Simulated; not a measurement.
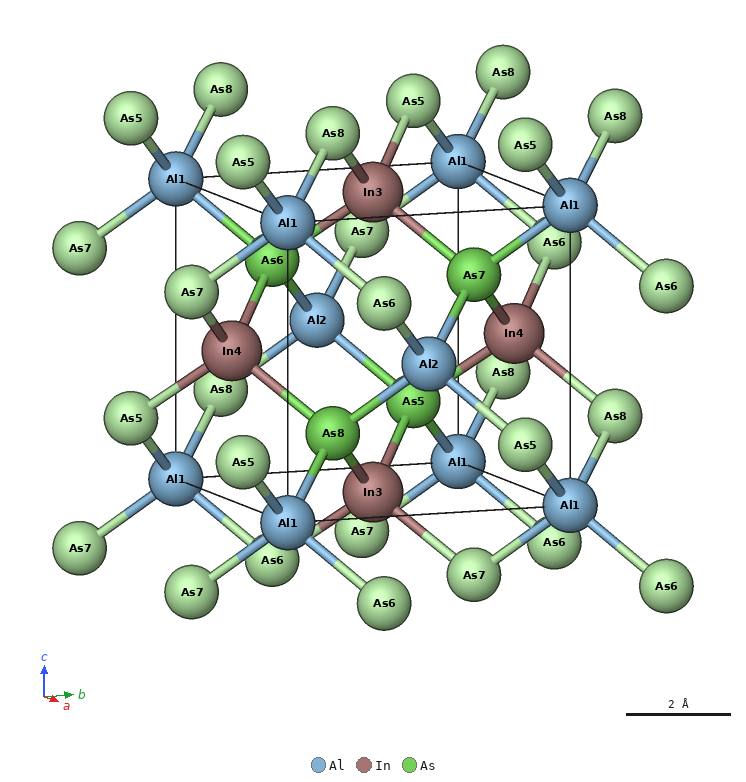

Fig. 1: The structure as given in the input (ball-and-stick view of the cell of the calculation, seen slightly off an axis; neighbours outside the cell are drawn fainter; atoms are numbered from 1 in the order of the input). An atom can appear more than once, as a periodic image.

## Run report: AlInAs2, geometry relaxation

System: AlInAs2 (8 atoms in the cell).
Method: DFT PBEsol, scalar-relativistic, plane waves, PAW, no spin polarisation.

The structure derives from a Materials Project entry. It belongs to a series of runs on one base structure; here: 4 of 4 Sb sites taken by As, cell and atoms relaxed. Figures and captions count atoms from 1; the log counts them from 0 in places.

## Input file
```yaml
crystal:
  lattice:
    - [0.0, 0.0, 5.8730699782]
    - [-4.1536178678, 4.1536178678, 0.0]
    - [-4.1536178678, -4.1536178678, 0.0]
  atoms:
    - { symbol: Al, position: [0.0, 0.0, 1.0] }
    - { symbol: Al, position: [0.0, 0.5, 0.5] }
    - { symbol: In, position: [0.5, 0.5, 0.0] }
    - { symbol: In, position: [0.5, 0.0, 0.5] }
    - { symbol: As, position: [0.2292143278, 0.75, 0.25] }
    - { symbol: As, position: [0.2292143278, 0.25, 0.75] }
    - { symbol: As, position: [0.7707856722, 0.75, 0.75] }
    - { symbol: As, position: [0.7707856722, 0.25, 0.25] }
basis:
  ecutwfc: 420
kpoints:
  mp_grid: { grid: [6, 6, 6] }
hamiltonian:
  xc: pbesol
scf:
  occupations: { method: gaussian, width: 0.01 }
output:
  forces: true
  stress: true
  eigenvalues: true
relax:
  adjacent_minimum: "off"
  f_tol: 0.015
  max_steps: 60
  cell: { stress_tol: 0.15 }
```

Machine: 1 thread of AMD EPYC (Zen 3), 189 GiB of memory available, shared host.

Command:
```bash
dft run input.yaml --threads 1 --pin off --max-ram 2560MiB --backend cpu --events-out ev --progress --plain --runs-dir out
```

## What the program printed
```
Engine: dft, x86_64-unknown-linux-gnu
Pseudopotentials: kind: paw
Pseudopotential: Al, paw, valence charge 3, recommended cutoff 420 eV (normal), Al.paw
Pseudopotential: In, paw, valence charge 13, recommended cutoff 420 eV (normal), In.paw
Pseudopotential: As, paw, valence charge 15, recommended cutoff 420 eV (normal), As.paw
Functional definition: PBEsol
  exchange = pbesol_x
  correlation = pbesol_c
Crystal: 8 atoms, lattice volume = 202.651 Å³
Basis set: ecut = 420 eV, 3911 PW (Γ), exchange–correlation on 80×80×80 points (8 copies of the dense FFT grid, shifted against one another)
Bands: 56, of which v1, the nominal top of the filled ones, is band 46 counted from 1 (45 counted from 0)
Symmetry: 16 space group operations
Space group: P-4m2 (ITA 115), of the structure as read, at distance tolerance 5.9e-5 Å
k-points: 40 of 216 (time reversal used)
Non-local potential: Al, projectors of the file, l = 0: 2, l = 1: 2, l = 2: 1
Non-local potential: In, projectors of the file, l = 0: 2, l = 1: 2, l = 2: 2, l = 3: 2
Non-local potential: As, projectors of the file, l = 0: 2, l = 1: 2, l = 2: 3, l = 3: 1
PAW form: soft (Blöchl's): semilocal exchange-correlation on the pseudo side does not see the compensation charge
PAW frozen core: Al, regenerated for the run's functional, and the local potential with it (the file was generated under x = pbe(κ = 0.804, μ = 0.2195149727645171), c = pbe(β = 0.06672455060314922))
PAW frozen core: In, regenerated for the run's functional, and the local potential with it (the file was generated under x = pbe(κ = 0.804, μ = 0.2195149727645171), c = pbe(β = 0.06672455060314922))
PAW frozen core: As, regenerated for the run's functional, and the local potential with it (the file was generated under x = pbe(κ = 0.804, μ = 0.2195149727645171), c = pbe(β = 0.06672455060314922))
PAW one-centre angular grid: Al, 110 points (default); XC on 64 Gauss nodes
PAW one-centre angular grid: In, 590 points (default); XC on 64 Gauss nodes
PAW one-centre angular grid: As, 590 points (default); XC on 64 Gauss nodes
Initial density: superposition of atomic densities (neutral atoms: chi_scale 0, normalization atom), corrected by the library's trained network
Initial wavefunctions: pseudopotential atomic-orbital guess
Functional: x = pbesol(κ = 0.804, μ = 0.12345679012345678), c = pbesol(β = 0.046)
SCF iter   1: F=—  HF=-31354.468787 eV  |F-HF|=—  |Δ(HF+E_count)|=         —  Δρ=3.71e-3  dr2=4.54e-2  ethr=1.77e-3  ⟨swp⟩=7.5  Hψ=9297  notcnv=0  defer=1
preconditioner: auto → Resta (q_TF=auto, 2.392 Å⁻¹)  ε∞=3.5  [insulator: Δε(μ)=0.624 eV  Ē_g=12.004 eV  σ=0.010 eV  W_gap=1.00  n_scr=40 (ndim 8)  ℏωp=18.8 eV  f_vac=0.045  D(μ)=0.00/eV (n_scr^D=0)  ε∞_Penn≈3.5]
SCF iter   2: F=—  HF=-31354.455249 eV  |F-HF|=—  |Δ(HF+E_count)|=   1.35e-2  Δρ=1.76e-3  dr2=1.06e-2  ethr=4.93e-5  ⟨swp⟩=3.1  Hψ=3591  notcnv=0  defer=186
SCF iter   3: F=—  HF=-31354.453056 eV  |F-HF|=—  |Δ(HF+E_count)|=   2.19e-3  Δρ=4.91e-4  dr2=9.23e-4  ethr=1.15e-5  ⟨swp⟩=2.5  Hψ=2977  notcnv=0  defer=186
SCF iter   4: F=—  HF=-31354.453110 eV  |F-HF|=—  |Δ(HF+E_count)|=   5.45e-5  Δρ=1.81e-4  dr2=9.93e-5  ethr=1.00e-6  ⟨swp⟩=2.0  Hψ=4091  notcnv=0  defer=186
SCF iter   5: F=—  HF=-31354.453166 eV  |F-HF|=—  |Δ(HF+E_count)|=   5.54e-5  Δρ=4.60e-5  dr2=5.36e-6  ethr=1.08e-7  ⟨swp⟩=2.0  Hψ=3894  notcnv=0  defer=186
SCF iter   6: F=—  HF=-31354.453172 eV  |F-HF|=—  |Δ(HF+E_count)|=   6.39e-6  Δρ=1.18e-5  dr2=3.24e-7  ethr=5.83e-9  ⟨swp⟩=2.0  Hψ=3894  notcnv=0  defer=186
SCF iter   7: F=-31354.453172 eV  HF=-31354.453172 eV  |F-HF|=2.20e-8  |Δ(HF+E_count)|=   3.26e-7  Δρ=4.03e-6  dr2=3.00e-8  ethr=1.09e-10  ⟨swp⟩=9.6  Hψ=9746  notcnv=0
SCF 1 converged in 7 iterations: F = -31354.453172 eV  dr2 = 3.00e-8
  greatest PAW one-centre occupation: 0.999 electrons in one spin orbital (limit 2), on the As atom at site 7 (counted from 0), in its partial waves of l = 2
relax step   1: F+E_penalty+E_count = -31354.45317228 eV  Δ(F+E_penalty+E_count) = +0.000e0 eV  max|allowed force component| = 3.279e-3 eV/Å  Δτ_max = 0.0000 Å  P = -0.028 GPa  Ω = 202.651 Å³  (7 SCF iters, dr2 threshold 1.00e-7 eV, accepted)
Initial density: handed on by an earlier stage of this run
Initial wavefunctions: pseudopotential atomic-orbital guess (no wavefunctions were taken with the density)
iter 1 solved again at ethr=1.29e-7 eV; its pass at ethr=3.10e-3 eV (dr2=1.19e-4 eV) is discarded
SCF iter   1: F=—  HF=-31354.453178 eV  |F-HF|=—  |Δ(HF+E_count)|=         —  Δρ=4.13e-6  dr2=3.43e-8  ethr=1.29e-7  ⟨swp⟩=3.4  Hψ=15110  notcnv=0
eigensolver tolerance schedule: the retry pair's looser diagonalisation over-reported the residual by 3464.32 of it (diagonalisation noise at 0.17 of the residual, at the tolerance the schedule requests for it); recorded, not acted on — ethr = c·dr2/N_el stays at c = 1.0e-1
preconditioner: auto → Resta (q_TF=auto, 2.392 Å⁻¹)  ε∞=3.4  [insulator: Δε(μ)=0.639 eV  Ē_g=12.023 eV  σ=0.010 eV  W_gap=1.00  n_scr=40 (ndim 8)  ℏωp=18.8 eV  f_vac=0.032  D(μ)=0.00/eV (n_scr^D=0)  ε∞_Penn≈3.4]
SCF iter   2: F=—  HF=-31354.453172 eV  |F-HF|=—  |Δ(HF+E_count)|=   6.18e-6  Δρ=1.97e-6  dr2=7.27e-9  ethr=3.72e-11  ⟨swp⟩=2.7  Hψ=4423  notcnv=0
SCF iter   3: F=—  HF=-31354.453172 eV  |F-HF|=—  |Δ(HF+E_count)|=   1.39e-8  Δρ=9.78e-7  dr2=1.97e-9  ethr=7.90e-12  ⟨swp⟩=2.0  Hψ=2804  notcnv=0
SCF iter   4: F=-31354.453172 eV  HF=-31354.453172 eV  |F-HF|=8.37e-11  |Δ(HF+E_count)|=   5.88e-9  Δρ=1.85e-7  dr2=1.09e-10  ethr=1.00e-12  ⟨swp⟩=4.1  Hψ=6734  notcnv=0
SCF 2 converged in 4 iterations: F = -31354.453172 eV  dr2 = 1.09e-10
  greatest PAW one-centre occupation: 0.999 electrons in one spin orbital (limit 2), on the As atom at site 5 (counted from 0), in its partial waves of l = 2
relax step   2: F+E_penalty+E_count = -31354.45317230 eV  Δ(F+E_penalty+E_count) = -1.656e-8 eV  max|allowed force component| = 3.294e-3 eV/Å  Δτ_max = 0.0000 Å  P = -0.028 GPa  Ω = 202.651 Å³  stress off target by 3.79e-2 GPa  SCF on the basis re-selected at this cell (its energy is not comparable with the rows above)  (4 SCF iters)
```

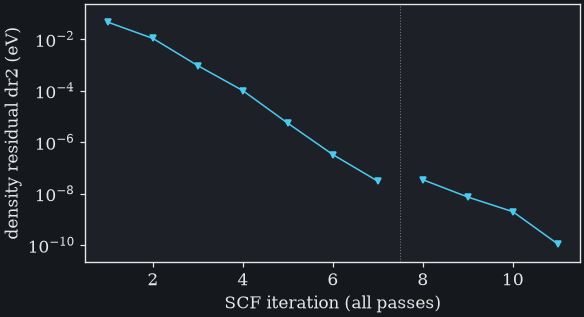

Fig. 2: Convergence of the self-consistent field: density residual dr2 against the SCF iteration. The dotted lines part the SCF passes of the relaxation: geometry steps, rejected trials and re-solves on a re-selected basis. The passes take 7 and 4 iterations.

```
basis re-selected at this cell: Δ(F+E_penalty+E_count) = -1.656e-8 eV, ΔP = +0.000 GPa vs the last step (what re-selecting the basis moved, of the pressure what is left beyond the Pulay correction that the steps carried, after the strain that the cell walked since its last selection, with what the two solves' SCF thresholds leave and, on support functions, any second-order correction that the steps lacked; it is no measure of the basis error at this ecutwfc). This SCF's stress stands 3.79e-2 GPa from its target on what of the cell is left free (relax.cell.stress_tol is 1.50e-1 GPa) and its largest allowed force component is 3.29e-3 eV/Å (relax.f_tol is 1.50e-2 eV/Å): within both
SCF converged after 4 iterations
Free energy (F): -31354.453172 eV
Harris-Foulkes:  -31354.453172 eV  (|F-HF|=8.37e-11)
Internal energy: -31354.453172 eV  (E = F + TS)
E sigma→0 (E₀):  -31354.453172 eV
Fermi energy:    7.339015 eV
--- Per-component energies (eV) ---
  E_band       = -1180.217231
  E_kinetic    = 946.587583
  E_local      = -11012.444543  (includes V_loc(G=0)·N_el)
  E_nonlocal   = -1914.957833
  E_hartree    = 5533.626188
  E_xc         = -819.512386
  E_vxc        = -574.065034  (∫ρ·V_xc dr)
  E_paw        = -16251.980277  (= ΣΔE_a)
  E_vpaw       = 307.409401  (= ΣTr[D̂ρ^β])
  E_aug_tail   = 0.000079  (compensation charges beyond the density's cutoff)
  E_ewald      = -7840.147781
  E_core_change = 4.375798  (= ΣΔE_core)
  E_smearing   = -0.000000  (= −TS)
  E_closure    = 0.000000  (closes the sum)
  Σ components = -31354.453172   (vs F -31354.453172, Δ=0.00e0)
--- Forces (eV/Å), atoms counted from 1 ---
  atom   1  Al    -0.00000000    -0.00000000    -0.00000000
  atom   2  Al    -0.00000000    -0.00000000     0.00000000
  atom   3  In    -0.00000000     0.00000000     0.00000000
  atom   4  In    -0.00000000     0.00000000     0.00000000
  atom   5  As     0.00000000     0.00000000    -0.00329385
  atom   6  As     0.00000000     0.00000000    -0.00329385
  atom   7  As     0.00000000    -0.00000000     0.00329385
  atom   8  As     0.00000000    -0.00000000     0.00329385
  max |Σ_I F_I| component: 2.18e-16 eV/Å
--- Stress (GPa, compression-positive) ---
       -0.037857       0.000000      -0.000000
        0.000000      -0.037857       0.000000
       -0.000000       0.000000      -0.007898
  P = ⅓ Tr σ = -0.0279 GPa (-0.279 kbar)
--- Band table (eV; the first three rows and the last of 40) ---
  k-point 0: bands = ["-27.7605", "-27.7596", "-27.7596", "-27.7589", "-27.7564", "-27.7560", "-27.7553", "-27.7553", "-27.7428", "-27.7415", "-27.7415", "-27.7408", "-27.7396", "-27.7396", "-27.7396", "-27.7388", "-27.7361", "-27.7359", "-27.7351", "-27.7351", "-7.2563", "-7.2247", "-7.2247", "-7.1116", "-7.1116", "-7.0643", "-7.0619", "-7.0454", "-7.0201", "-7.0145", "-4.8632", "-2.8977", "-2.8965", "-2.8965", "1.3162", "1.3383", "1.4093", "4.5863", "4.6518", "4.6518", "4.7633", "4.7633", "4.9148", "6.7069", "7.0193", "7.0193", "7.6587", "8.3874", "8.3874", "8.4815", "8.6651", "9.0411", "9.6542", "11.0491", "11.0491", "11.0745"]
  k-point 1: bands = ["-27.7605", "-27.7596", "-27.7595", "-27.7590", "-27.7564", "-27.7560", "-27.7554", "-27.7553", "-27.7427", "-27.7416", "-27.7415", "-27.7409", "-27.7396", "-27.7396", "-27.7395", "-27.7389", "-27.7360", "-27.7359", "-27.7352", "-27.7352", "-7.2506", "-7.2236", "-7.2184", "-7.1210", "-7.1132", "-7.0698", "-7.0610", "-7.0431", "-7.0227", "-7.0165", "-4.7691", "-3.1035", "-2.8872", "-2.8862", "1.3886", "1.4021", "1.6846", "4.4294", "4.4696", "4.4809", "4.5352", "4.8513", "4.9492", "5.9887", "6.5903", "6.7809", "8.4905", "8.7020", "8.7874", "8.8647", "8.9448", "9.4956", "10.0047", "10.7007", "11.4013", "11.5071"]
  k-point 2: bands = ["-27.7603", "-27.7598", "-27.7594", "-27.7591", "-27.7561", "-27.7558", "-27.7556", "-27.7555", "-27.7425", "-27.7419", "-27.7414", "-27.7410", "-27.7395", "-27.7395", "-27.7394", "-27.7390", "-27.7358", "-27.7357", "-27.7354", "-27.7353", "-7.2372", "-7.2222", "-7.2006", "-7.1450", "-7.1147", "-7.0890", "-7.0523", "-7.0372", "-7.0300", "-7.0218", "-4.4970", "-3.5714", "-2.8660", "-2.8655", "1.5033", "1.5148", "2.4575", "4.0031", "4.1388", "4.1806", "4.2066", "4.7864", "5.1321", "5.2258", "6.1347", "6.2603", "8.8041", "9.4125", "9.7724", "9.9002", "9.9711", "10.0301", "10.6696", "11.0254", "12.2941", "12.4808"]
  k-point 39: bands = ["-27.7597", "-27.7597", "-27.7595", "-27.7595", "-27.7560", "-27.7560", "-27.7555", "-27.7555", "-27.7418", "-27.7418", "-27.7417", "-27.7417", "-27.7393", "-27.7393", "-27.7392", "-27.7392", "-27.7359", "-27.7359", "-27.7352", "-27.7352", "-7.2448", "-7.2448", "-7.1744", "-7.1744", "-7.1085", "-7.1085", "-7.0390", "-7.0390", "-7.0214", "-7.0214", "-3.5037", "-3.5037", "-3.3541", "-3.3541", "1.1922", "1.1922", "1.4587", "1.4587", "5.6828", "5.6828", "6.0044", "6.0044", "6.1489", "6.1489", "6.4038", "6.4038", "8.1846", "8.1846", "8.5453", "8.5453", "11.2025", "11.2025", "11.5082", "11.5082", "11.6482", "11.6482"]
--- Relaxed structure (1 steps of the walk, 1 accepted, 1 SCFs on fresh bases) ---
  F+E_penalty+E_count = -31354.45317230 eV   max|allowed force component| = 3.294e-3 eV/Å   (the final SCF, on the basis selected at the relaxed cell)
  cell:  # Å, volume = 202.6508 Å³
    - [0.0, 0.0, 5.8730699782]
    - [-4.1536178678, 4.1536178678, 0.0]
    - [-4.1536178678, -4.1536178678, 0.0]
  atoms:
    - { symbol: Al, position: [0.0, 0.0, 1.0] }
    - { symbol: Al, position: [0.0, 0.5, 0.5] }
    - { symbol: In, position: [0.5, 0.5, 0.0] }
    - { symbol: In, position: [0.5, 0.0, 0.5] }
    - { symbol: As, position: [0.2292143278, 0.75, 0.25] }
    - { symbol: As, position: [0.2292143278, 0.25, 0.75] }
    - { symbol: As, position: [0.7707856722, 0.75, 0.75] }
    - { symbol: As, position: [0.7707856722, 0.25, 0.25] }
```

## Trajectory as extended XYZ (Å, eV, eV/Å), 2 frames, from step=1 to step=2
```
8
Lattice="0.0000 0.0000 5.8731 -4.1536 4.1536 0.0000 -4.1536 -4.1536 0.0000" Properties=species:S:1:pos:R:3:forces:R:3 step=1 energy=-31354.45317 pressure_GPa=-0.03
Al   -4.1536   -4.1536    0.0000    0.0000   0.0000   0.0000
Al   -4.1536    0.0000    0.0000    0.0000   0.0000   0.0000
In   -2.0768    2.0768    2.9365    0.0000   0.0000   0.0000
In   -2.0768   -2.0768    2.9365    0.0000   0.0000   0.0000
As   -4.1536    2.0768    1.3462    0.0000   0.0000  -0.0033
As   -4.1536   -2.0768    1.3462    0.0000   0.0000  -0.0033
As   -6.2304    0.0000    4.5269    0.0000   0.0000   0.0033
As   -2.0768    0.0000    4.5269    0.0000   0.0000   0.0033
8
Lattice="0.0000 0.0000 5.8731 -4.1536 4.1536 0.0000 -4.1536 -4.1536 0.0000" Properties=species:S:1:pos:R:3:forces:R:3 step=2 energy=-31354.45317 pressure_GPa=-0.03
Al   -4.1536   -4.1536    0.0000    0.0000   0.0000   0.0000
Al   -4.1536    0.0000    0.0000    0.0000   0.0000   0.0000
In   -2.0768    2.0768    2.9365    0.0000   0.0000   0.0000
In   -2.0768   -2.0768    2.9365    0.0000   0.0000   0.0000
As   -4.1536    2.0768    1.3462    0.0000   0.0000  -0.0033
As   -4.1536   -2.0768    1.3462    0.0000   0.0000  -0.0033
As   -6.2304    0.0000    4.5269    0.0000   0.0000   0.0033
As   -2.0768    0.0000    4.5269    0.0000   0.0000   0.0033
```

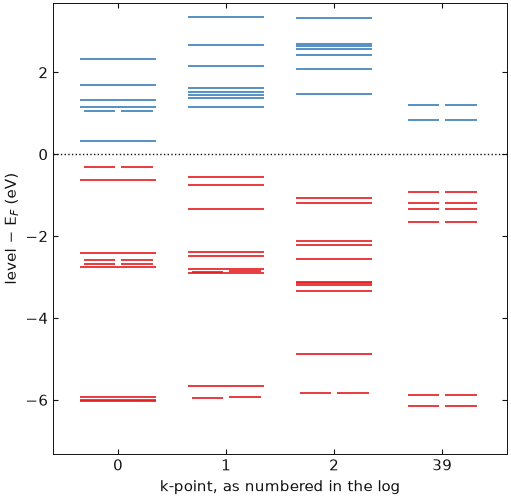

Fig. 3: Kohn–Sham levels near the Fermi level (dotted) at the few k-points that the log prints; levels within 0.02 eV of each other stand side by side. Among these points the highest filled and lowest empty levels are 0.64 eV apart, which is the gap on the mesh.

## Key numbers

| quantity | value |
| --- | --- |
| outcome | converged |
| space group (tolerance 0.01 Å) | P-4m2 (115) |
| electrons treated | 92 |
| free energy | −31354.4532 eV |
| Fermi energy | 7.339 eV |
| gap on the k-point mesh | 0.64 eV |
| pressure | −0.03 GPa |
| final volume | 202.65 Å³ |
| largest force (length of the vector) at the end | 0.003 eV/Å |
| final cell | a = 5.873 Å, b = 5.874 Å, c = 5.874 Å, α = 90.00°, β = 90.00°, γ = 90.00° |
| wall time | 2.9 min |
| peak memory | 0.64 GiB |
